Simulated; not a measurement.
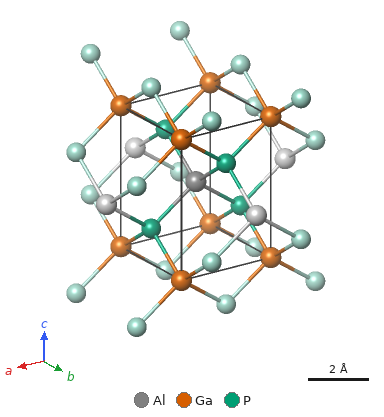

An orthographic ball-and-stick view of the structure, from a general direction. Lines trace the edges of the conventional unit cell. Periodic images bonded to atoms of the box are shown as well, in fainter colours.

Describe the crystal.

The material is AlGaP₂. Its lattice is primitive tetragonal, its space group P-4m2 (No. 115). In the cell are 1 Al, 1 Ga, 2 P, which makes 1 formula unit. Al is linked to four P in a tetrahedral arrangement at about 2.2 Å. Ga is linked to four P in a tetrahedral arrangement at about 2.2 Å. P is linked to two Al and two Ga in a tetrahedral arrangement (about 2.2 Å to Al, 2.2 Å to Ga). The bonds build a three-dimensional framework.

The structure comes from a structure listed in the Materials Project. It was relaxed with the program, DFT PBEsol, scalar-relativistic, plane waves, PAW under a constraint or pressure on the cell, so some stress remains.

At this level of theory the cell isn't at rest (compressed, at 25 GPa), so its distances can differ from those at equilibrium, the more so the softer the solid.

The run behind this (4 atoms in its input) took 29 s of wall time on one thread of Arm Neoverse V2, with a peak memory of 0.45 GiB. Launch command: `dft run input.yaml --threads 1 --pin off --max-ram 2560MiB --backend cpu --events-out ev --progress --plain --runs-dir out`. The host was shared, so the time is rough. The program was a development build.
